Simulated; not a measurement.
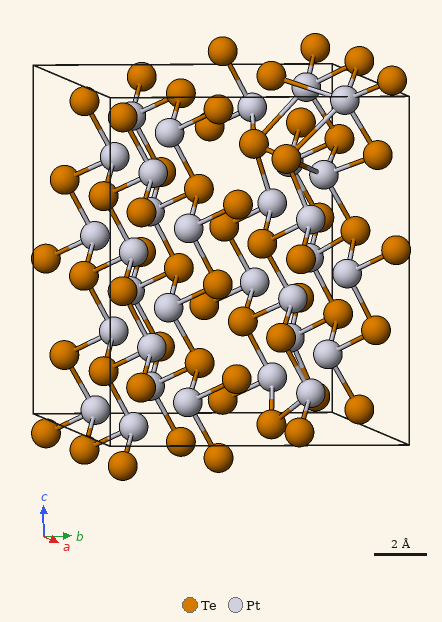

Fig. 1: The structure as given in the input (ball-and-stick view of the cell of the calculation, seen slightly off an axis; bonded neighbours outside the cell are drawn too). An atom can appear more than once, as a periodic image.

Single-point calculation, with input and output: Pt31Te32 (part 1 of 2)

Pt31Te32 (defect cell, 63 atoms in the cell), computed with DFT PBE, scalar-relativistic, plane waves, PAW, spin-polarised.

The structure derives from an entry of the Crystallography Open Database.

## Log
```
Warning: checkpoint.read: spin seed differs: saved 495e30f5c429…, current 4c33a39904eb…; the loaded state replaces the seed-built initial guess (but the starting_ns of a DFT+U solve that opens without the state's occupation matrices), so the run may converge into the producing seed's basin, or, where the symmetry group that follows from this deck's starting moments and starting_ns does not hold the saved magnetisation, lose that magnetisation at its first build. Where atoms have moved since the state was saved, this difference can also decide whether moments are moved with them. A self-consistent run of this deck without the state starts from its starting moments and, under a DFT+U term, its starting_ns
scf.n_extra_bands = 23 over 535 filled bands (N_el = 1070.0): the run solves 558 bands
Engine: dft, x86_64-unknown-linux-gnu
Pseudopotentials: kind: paw
Pseudopotential: Te, paw, valence charge 16, recommended cutoff 420 eV (normal), Te.paw
Pseudopotential: Pt, paw, valence charge 18, recommended cutoff 420 eV (normal), Pt.paw
Functional definition: PBE
  parameter kappa = 0.804
  parameter beta = 0.06672455060314922
  exchange = pbe_x(kappa = kappa, mu = beta*pi^2/3)
  correlation = pbe_c(beta = beta)
Crystal: 63 atoms, lattice volume = 1449.670 Å³
Basis set: ecut = 420 eV, 28355 PW (Γ), exchange–correlation on 108×192×192 points (8 copies of the dense FFT grid, shifted against one another)
Bands: 558, of which v1, the nominal top of the filled ones, is band 535 counted from 1 (534 counted from 0)
Symmetry: 1 space group operations
Space group: P1 (ITA 1), of the structure as read, at distance tolerance 1.1e-4 Å
k-points: 2
Non-local potential: Te, projectors of the file, l = 0: 2, l = 1: 2, l = 2: 2, l = 3: 2
Non-local potential: Pt, projectors of the file, l = 0: 3, l = 1: 2, l = 2: 2, l = 3: 1
PAW form: soft (Blöchl's): semilocal exchange-correlation on the pseudo side does not see the compensation charge
PAW one-centre angular grid: Te, 590 points (default); XC on 64 Gauss nodes
PAW one-centre angular grid: Pt, 590 points (default); XC on 64 Gauss nodes
Initial density: read from a saved state, or passed on in memory by an earlier SCF of this step, an earlier step, the calling program or the single point that the run made first
Stability of the state it starts from, as read at its close in the collinear treatment: not read negative (Ritz values of 1 − χ₀K, real part plus size of imaginary part, from 1.1 to 1.1, by its mixing steps under no symmetry); its run was given moments
Initial wavefunctions: pseudopotential atomic-orbital guess
Functional: x = pbe(κ = 0.804, μ = 0.2195149727645171), c = pbe(β = 0.06672455060314922)
iter 1 solved again at ethr=9.85e-8 eV; its pass at ethr=3.10e-3 eV (dr2=1.05e-3 eV) is discarded
SCF iter   1: F=—  HF=-611591.934735 eV  |F-HF|=—  |Δ(HF+E_count)|=         —  Δρ=7.03e-7 (↑6.99e-7 ↓7.03e-7)  dr2=7.35e-8  dr2_m=1.19e-12  M=0.000 μB ∫|m|=0.000 μB  β_m=0.30  ethr=9.85e-8  ⟨swp⟩=4.0  Hψ=15070  notcnv=0
eigensolver tolerance schedule: the retry pair's looser diagonalisation over-reported the residual by 14344.82 of it (diagonalisation noise at 0.84 of the residual, at the tolerance the schedule requests for it); recorded, not acted on — ethr = c·dr2/N_el stays at c = 1.0e-1
preconditioner: auto → Resta (q_TF=auto, 2.594 Å⁻¹)  ε∞=17.5  [insulator: Δε(μ)=0.050 eV  Ē_g=5.383 eV  σ=0.050 eV  W_gap=0.52  n_scr=426 (ndim 8)  ℏωp=21.9 eV  f_vac=0.017  D(μ)=24.41/eV (n_scr^D=132)  ε∞_Penn≈17.5]
spin=Collinear: Resta preconditioning applied to the charge; magnetization (m = ρ↑ − ρ↓) channel mixes plain (no charge-response kernel on spin).
SCF iter   2: F=—  HF=-611591.935306 eV  |F-HF|=—  |Δ(HF+E_count)|=   5.71e-4  Δρ=3.74e-7 (↑3.70e-7 ↓3.74e-7)  dr2=1.91e-8  dr2_m=4.50e-13  M=0.000 μB ∫|m|=0.000 μB  β_m=0.41  ethr=6.87e-12  ⟨swp⟩=7.5  Hψ=9936  notcnv=0
SCF iter   3: F=-611591.935306 eV  HF=-611591.935306 eV  |F-HF|=6.98e-10  |Δ(HF+E_count)|=  1.16e-10  Δρ=1.76e-7 (↑1.76e-7 ↓1.76e-7)  dr2=4.50e-9  dr2_m=1.12e-13  M=0.000 μB ∫|m|=0.000 μB  ethr=1.79e-12  ⟨swp⟩=1.0  Hψ=5068  notcnv=0
SCF 1 converged in 3 iterations: F = -611591.935306 eV  dr2 = 4.50e-9
  greatest PAW one-centre occupation: 1.000 electrons in one spin orbital (limit 2), on the Pt atom at site 45 (counted from 0), in its partial waves of l = 0
NSCF: frozen V_eff on 2 k-points
SCF converged after 3 iterations
Stability not told: the check came to no verdict; the value that it reports is 5.6e-1 (residual 2.4e-7): no lower mode is shown, and none is ruled out
Magnetization: 0.0000 μB (535.0000 up, 535.0000 down)
Absolute magnetization: 0.0000 μB (∫|ρ↑−ρ↓|, with the PAW one-centre terms)
Spin contamination: 0.0000 ħ² per cell (⟨S²⟩ above its minimum at these occupations)
Per-site moments (μB) at R_I (Å): [(3.833794879871158e-9, 1.076220729303535), (7.797708185988547e-9, 1.0728052866513957), (3.0018417906928564e-9, 1.075360522650896), (-4.348858195694636e-8, 1.0663018099559984), (6.776047445806216e-9, 1.0733723495585143), (-2.6693385792719143e-8, 1.0653425136489065), (3.977418928668379e-9, 1.0689960859131926), (3.6974484903285735e-9, 1.0666800193327757), (8.770843577063862e-10, 1.0751884318303313), (2.7470975360236948e-9, 1.0702171263167923), (2.7916174240203335e-9, 1.0732857326583574), (1.6469201953060782e-9, 1.0634554844934727), (5.124949513466161e-9, 1.07065960732116), (1.0423644581474384e-8, 1.0630032562257639), (-3.1715526713055356e-8, 1.0762564201880862), (4.626325392666573e-9, 1.0791223736086546), (2.0589294204152504e-9, 1.0741324177585962), (1.2888803381940561e-9, 1.0771635985604102), (1.4443680754861597e-8, 1.0692695439956066), (1.1999560305416167e-8, 1.0767817075836834), (2.7022211016978955e-9, 1.0716559807604478), (9.914502189773677e-9, 1.0747674083782552), (3.1019184914443774e-9, 1.0697358052353814), (6.19013741530818e-9, 1.072515238236552), (2.371166320104391e-9, 1.073626404564501), (7.457121019901253e-9, 1.079354125994629), (1.1341798561832067e-8, 1.071880291891049), (6.482056012015295e-9, 1.0711116855815963), (2.3108902687097023e-9, 1.0753595478808362), (2.4305035617705197e-9, 1.0684140552637398), (1.8697763758959557e-8, 1.0791114712796879), (1.1239122668331177e-8, 1.0693966930726662), (2.6277464810240936e-8, 1.0653425136489065), (1.9644859469988833e-8, 1.0663018099559984), (6.106276670826167e-9, 1.0728052866513957), (2.190197423608124e-8, 1.0676129183196825), (1.4674224998671512e-8, 1.076220729303535), (4.67676855019835e-11, 1.0758727674244026), (2.1484692741992473e-9, 1.0733723495585143), (1.4971494920076577e-9, 1.0702171263167923), (4.223108975299016e-9, 1.075360522650896), (2.54382496697236e-8, 1.0634554844934727), (4.706172872745128e-9, 1.0751884318303313), (1.5101217616288656e-8, 1.0630032562257639), (1.408890631501016e-8, 1.0689960859131926), (2.4487012303699316e-9, 1.07065960732116), (7.707060390566086e-9, 1.0732857326583574), (-2.9447571727760778e-8, 1.0747674083782552), (-2.5128716456981807e-8, 1.0767817075836834), (-3.443107901291619e-8, 1.093908899924057), (1.3246517689528464e-9, 1.0692695439956066), (3.6435422406402023e-9, 1.072515238236552), (2.4705728924272767e-9, 1.0716559807604478), (5.484968980625713e-9, 1.0684140552637398), (5.195665188280532e-9, 1.0697358052353814), (5.28537511123194e-9, 1.0711116855815963), (7.307084495427215e-9, 1.073626404564501), (5.703846905282133e-9, 1.0693966930726662), (4.112485819108077e-9, 1.071880291891049), (7.870320158327191e-9, 1.0778431132750839), (9.469758256888883e-10, 1.0753595478808362), (7.610509233247377e-9, 1.0768384991777857), (4.5803119124761655e-9, 1.0767869086782427)]
Free energy (F): -611591.935306 eV
Harris-Foulkes:  -611591.935306 eV  (|F-HF|=6.98e-10)
Internal energy: -611591.904793 eV  (E = F + TS)
E sigma→0 (E₀):  -611591.920050 eV
Entropy (-TS):   -0.030512 eV (-0.484 meV/atom)
Fermi energy:    14.274328 eV
--- Per-component energies (eV) ---
  E_band       = -14784.783978
  E_kinetic    = 25603.185539
  E_local      = -109912.737789  (includes V_loc(G=0)·N_el)
  E_nonlocal   = -3742.503506
  E_hartree    = 53580.203284
  E_xc         = -12115.306739
  E_vxc        = -12751.852170  (∫ρ·V_xc dr)
  E_paw        = -442290.561471  (= ΣΔE_a)
  E_vpaw       = -21141.288103  (= ΣTr[D̂ρ^β])
  E_aug_tail   = -0.000079  (compensation charges beyond the density's cutoff)
  E_ewald      = -122714.184032
  E_smearing   = -0.030512  (= −TS)
  E_closure    = 0.000000  (closes the sum)
  Σ components = -611591.935306   (vs F -611591.935306, Δ=0.00e0)
--- Forces (eV/Å), atoms counted from 1 ---
  atom   1  Te     0.01240416     0.00610070     0.00060329
  atom   2  Te     0.00515705    -0.01204250     0.00476007
  atom   3  Te    -0.00075359    -0.00121595     0.00111361
  atom   4  Te    -0.01491543     0.01306598    -0.00071403
  atom   5  Te    -0.00386568    -0.00019326     0.01467930
  atom   6  Te     0.01532616    -0.00262693     0.00258505
  atom   7  Te     0.00072261    -0.00294187    -0.00480396
  atom   8  Te     0.00583918     0.00742056    -0.00671829
  atom   9  Te     0.00290019    -0.00645856     0.00342438
  atom  10  Te    -0.00398487     0.00569486    -0.00944272
  atom  11  Te     0.00111542    -0.00180504    -0.00298052
  atom  12  Te    -0.00073089     0.00607902    -0.00600262
  atom  13  Te     0.00079824    -0.00153025     0.00555059
  atom  14  Te     0.00906145     0.00615974    -0.01108643
  atom  15  Te    -0.01283263     0.00448416     0.00165339
  atom  16  Te    -0.00742696    -0.00716038    -0.00887265
  atom  17  Te     0.00164369     0.00469566    -0.00306537
  atom  18  Te    -0.00339977    -0.00375817     0.00408702
  atom  19  Te    -0.01061557     0.01144748     0.01610098
  atom  20  Te     0.00148812    -0.02598618     0.01305939
  atom  21  Te    -0.00854304     0.00568165     0.01436491
  atom  22  Te    -0.00268937    -0.00051951    -0.02094120
  atom  23  Te     0.00174259     0.00280600     0.00289653
  atom  24  Te    -0.00468284    -0.01163899     0.00003980
  atom  25  Te    -0.00499422     0.00847966     0.00991589
  atom  26  Te     0.00568582    -0.00176132    -0.00160365
  atom  27  Te    -0.00269807     0.00879432     0.00407248
  atom  28  Te     0.00346342    -0.00634776     0.00117641
  atom  29  Te    -0.00142523     0.00312755    -0.00679761
  atom  30  Te     0.00581227    -0.01029377    -0.00669273
  atom  31  Te    -0.00300333    -0.00571327    -0.01094217
  atom  32  Te     0.00487242     0.01472301    -0.00352181
  atom  33  Pt    -0.01030564    -0.00927325    -0.01866934
  atom  34  Pt     0.03459998    -0.00628481    -0.03114992
  atom  35  Pt     0.00338562     0.00561419     0.02289831
  atom  36  Pt    -0.01523936    -0.01648129    -0.00197024
  atom  37  Pt     0.00299139    -0.00535446     0.01142755
  atom  38  Pt    -0.01748907     0.00834191     0.00989439
  atom  39  Pt     0.01765165    -0.00307717    -0.00175451
  atom  40  Pt    -0.00318429    -0.00290356     0.00066971
  atom  41  Pt     0.01308427    -0.00772578     0.00259224
  atom  42  Pt     0.03040224    -0.00695942     0.00228029
  atom  43  Pt     0.01269285    -0.00521341     0.00166484
  atom  44  Pt     0.00937876    -0.00618066     0.01765436
  atom  45  Pt     0.01644296     0.00159123     0.00498938
  atom  46  Pt    -0.00420952     0.00706854    -0.00144074
  atom  47  Pt     0.00824589     0.00462741     0.00823537
  atom  48  Pt    -0.00009108    -0.01501008     0.01945170
  atom  49  Pt    -0.00765337     0.01280632    -0.00717009
  atom  50  Pt     0.00229230     0.01480422     0.02308359
  atom  51  Pt     0.00872043     0.00060525    -0.01954517
  atom  52  Pt    -0.00200602     0.00311725    -0.00959035
  atom  53  Pt    -0.00362615     0.00443255    -0.01231302
  atom  54  Pt    -0.01113050     0.00202141     0.01891430
  atom  55  Pt    -0.01625199    -0.00060992    -0.01522890
  atom  56  Pt    -0.00622382    -0.00343044     0.00078167
  atom  57  Pt     0.00436472     0.00523808    -0.00864276
  atom  58  Pt    -0.00068771    -0.00049535    -0.02768130
  atom  59  Pt    -0.02157405     0.00304101    -0.00427291
  atom  60  Pt     0.00017774     0.00801609    -0.00722989
  atom  61  Pt    -0.00639917     0.00092707     0.00340575
  atom  62  Pt    -0.00883581    -0.00719006     0.00813908
  atom  63  Pt    -0.02099395     0.00717069     0.01467701
  max |Σ_I F_I| component: 2.31e-6 eV/Å
--- Band table (eV) ---
  k-point 0 ↑: bands = ["-84.2525", "-84.1934", "-84.1720", "-84.1022", "-84.0947", "-84.0932", "-84.0868", "-84.0850", "-84.0845", "-84.0834", ... 348 levels left out ..., "9.2600", "9.3100", "9.3299", "9.3568", "9.3910", "9.4159", "9.4181", "9.4607", "9.4837", "9.4885", "9.5199", "9.5495", "9.5608", "9.5808", "9.5866", "9.5997", "9.6209", "9.6309", "9.6660", "9.6865", "9.7053", "9.7308", "9.7439", "9.8138", "9.8274", "9.8823", "9.9473", "9.9850", "10.0298",
      "10.0577", "10.0698", "10.0903", "10.1009", "10.1205", "10.1721", "10.1926", "10.1963", "10.2140", "10.2242", "10.2549", "10.2714", "10.2805", "10.3123", "10.3158", "10.3323", "10.3372", "10.3677", "10.3754", "10.3849", "10.3971", "10.4198", "10.4390", "10.5008", "10.5343", "10.5512", "10.6055", "10.6240", "10.6372", "10.6517", "10.6752", "10.7050", "10.7401", "10.7716", "10.8440", "10.8945", "10.9366", "10.9885", "11.0161", "11.0363",
      "11.0477", "11.1784", "11.2039", "11.2284", "11.2637", "11.2859", "11.2907", "11.3038", "11.3166", "11.3256", "11.3740", "11.4560", "11.4642", "11.4936", "11.4938", "11.5121", "11.5291", "11.5756", "11.5816", "11.5913", "11.6382", "11.6723", "11.7025", "11.7438", "11.7615", "11.7702", "11.7934", "11.8046", "11.8238", "11.8551", "11.8621", "11.8771", "11.8836", "11.8888", "11.9008", "11.9111", "11.9160", "11.9271", "11.9388", "11.9499",
      "11.9566", "11.9646", "11.9984", "12.0220", "12.0410", "12.1366", "12.1446", "12.1636", "12.1732", "12.1890", "12.2074", "12.2123", "12.2329", "12.2593", "12.2970", "12.3045", "12.3285", "12.3360", "12.3483", "12.3622", "12.3761", "12.3791", "12.3969", "12.4038", "12.4231", "12.4270", "12.4502", "12.4693", "12.4839", "12.4869", "12.4985", "12.5157", "12.5308", "12.5513", "12.5753", "12.5787", "12.6025", "12.6275", "12.6403", "12.6651",
      "12.7364", "12.7507", "12.7873", "12.8835", "12.9155", "12.9559", "12.9654", "12.9854", "12.9976", "13.0790", "13.1379", "13.1790", "13.2380", "13.2686", "13.3095", "13.3975", "13.6393", "13.6546", "13.6764", "13.7435", "13.8761", "13.9804", "13.9996", "14.0416", "14.0821", "14.1330", "14.1500", "14.2419", "14.4499", "14.5127", "14.5504", "14.6449", "14.7458", "14.8149", "14.8786", "14.9553", "14.9908", "15.1383", "15.2516", "15.3123",
      "15.4781", "15.5204", "15.5800", "15.6287", "15.6391", "15.6695", "15.8832", "15.9326", "15.9610", "16.0228", "16.0703"]
```

Timing: the run behind this (63 atoms in its input, 3 SCF iterations) needed 4.1 min (wall time) on 8 threads of Intel Xeon 6975P-C (Granite Rapids), with a peak memory of 14 GiB. Command: `dft run input.yaml --threads 8 --pin off --max-ram 16384MiB --backend cpu --events-out ev --progress --plain --runs-dir out`. The host was shared with other jobs. The program was a development build.
